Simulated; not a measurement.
A periodic structure is given below.

```
CELL_PARAMETERS angstrom
3.59600 0.00000 0.00000
-1.79800 3.11423 0.00000
0.00000 0.00000 17.58900
ATOMIC_POSITIONS crystal
Mg 0.00000 0.00000 0.00000
Cl 0.33333 0.66667 0.91667
Cl 0.00000 0.00000 0.75000
Mg 0.66667 0.33333 0.33333
Cl 0.00000 0.00000 0.25000
Cl 0.66667 0.33333 0.08333
Mg 0.33333 0.66667 0.66667
Cl 0.66667 0.33333 0.58333
Cl 0.33333 0.66667 0.41667
```

Q: Work out the structure from the coordinates.

A: The formula is MgCl$_{2}$. The symmetry is that of R-3m (No. 166), on a rhombohedral (trigonal R) lattice. In terms of structure types, this is cadmium chloride (CdCl₂) type. Counting shared atoms by their share gives 3 Mg, 6 Cl, or 9 atoms. Mg is coordinated by six Cl in an octahedral arrangement at 2.54 Å. Each Cl has three Mg in a trigonal pyramidal arrangement at 2.54 Å. The contacts within bonding distance build MgCl2 layers parallel to (001).

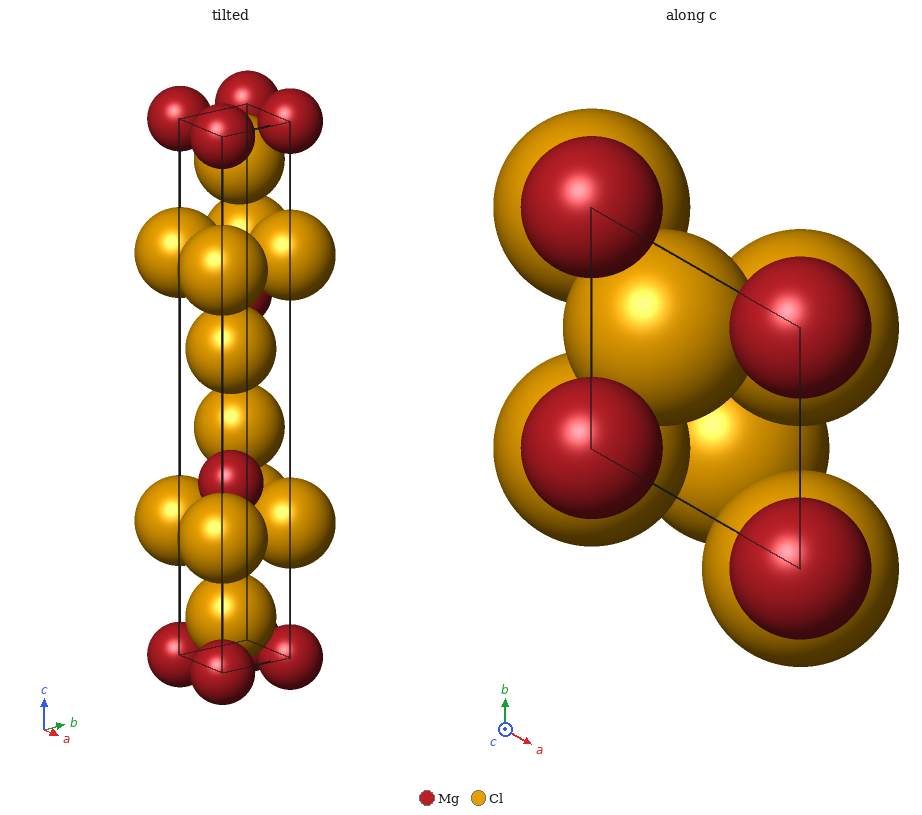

Drawn in the space-filling manner and seen slightly off an axis and along the c axis. The frame is the conventional unit cell; atoms at its boundary are shown with their periodic copies. Colours: magnesium red, chlorine orange.

It goes back to a structure as deposited in the Crystallography Open Database. Earlier steps of the study may have refined or changed the cell and positions. The program was used for an electronic-structure calculation on it.

At this level of theory the cell isn't at rest (forces up to 0.6 eV/Å), so its distances can differ from those at equilibrium, the more so the softer the solid.

The run behind this (3 atoms in its input) needed 12 s of wall time on one thread (processor not recorded). The program was a development build.
